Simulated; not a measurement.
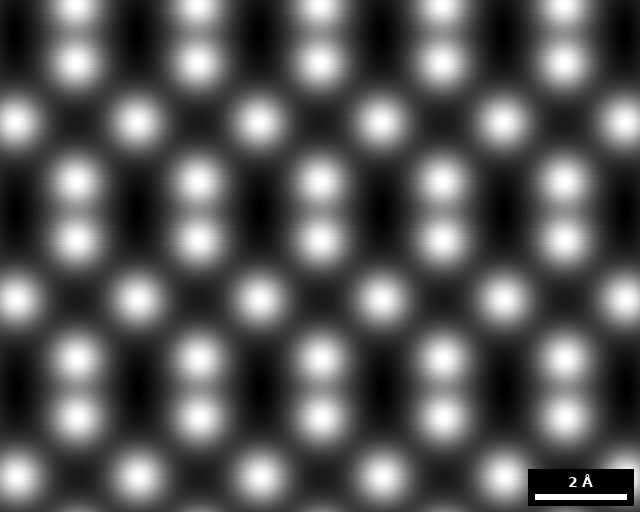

An image along [100] of one of the structures below (computed or model cells, partly hypothetical, each in its standard cell). Simulated as the projected potential of neutral atoms (B = 0.8 Å²) blurred by a 0.60 Å probe, the thin-sample limit of integrated differential phase contrast. The display is stretched by a gamma of 0.65; percentages refer to the linear signal. A slight drift was added.

A. Pt
Space group P6_3/mmc (No. 194). a = 2.755 Å, b = 2.755 Å, c = 9.187 Å, α = 90.00°, β = 90.00°, γ = 120.00°
| atom | site | symmetry | x | y | z |
| --- | --- | --- | --- | --- | --- |
| Pt | 2a | -3m. | 0.0000 | 0.0000 | 0.0000 |
| Pt | 2c | -6m2 | 0.3333 | 0.6667 | 0.2500 |

B. Pt
Space group Fm-3m (No. 225). a = 3.970 Å, b = 3.970 Å, c = 3.970 Å, α = 90.00°, β = 90.00°, γ = 90.00°
```csv
atom,site,symmetry,x,y,z
Pt,4a,m-3m,0.0000,0.0000,0.0000
```

C. Ta
Space group P6_3/mmc (No. 194). a = 2.954 Å, b = 2.954 Å, c = 10.075 Å, α = 90.00°, β = 90.00°, γ = 120.00°
```
atom  site  symmetry       x       y       z
  Ta    2a      -3m.  0.0000  0.0000  0.0000
  Ta    2c      -6m2  0.3333  0.6667  0.2500
```

D. Pt
Space group P6/mmm (No. 191). a = 4.501 Å, b = 4.501 Å, c = 2.681 Å, α = 90.00°, β = 90.00°, γ = 120.00°
| atom | site | symmetry | x | y | z |
| --- | --- | --- | --- | --- | --- |
| Pt | 1a | 6/mmm | 0.0000 | 0.0000 | 0.0000 |
| Pt | 2d | -6m2 | 0.3333 | 0.6667 | 0.5000 |

### Which of them gives this image?

D, Pt. Along [100] the projected cells are A 2.39 × 9.19 Å, 90°; B 1.98 × 1.98 Å, 90°; C 2.56 × 10.07 Å, 90°; D 2.68 × 3.90 Å, 90°. The image repeats as D does.

Structure D: a calculation's starting geometry; the starting structure was generated, so it need not be a known form of this composition.

Time and hardware: 4 timed runs behind this needed 4 to 65 s of wall time each, on 2 to 4 threads of Arm Neoverse V1 (where recorded). Launch command of the longest: `dft run input.yaml --threads 2 --pin off --max-ram 6144MiB --backend cpu --events-out ev --progress --plain --runs-dir out`. Some hosts were shared, and the program was a development build.
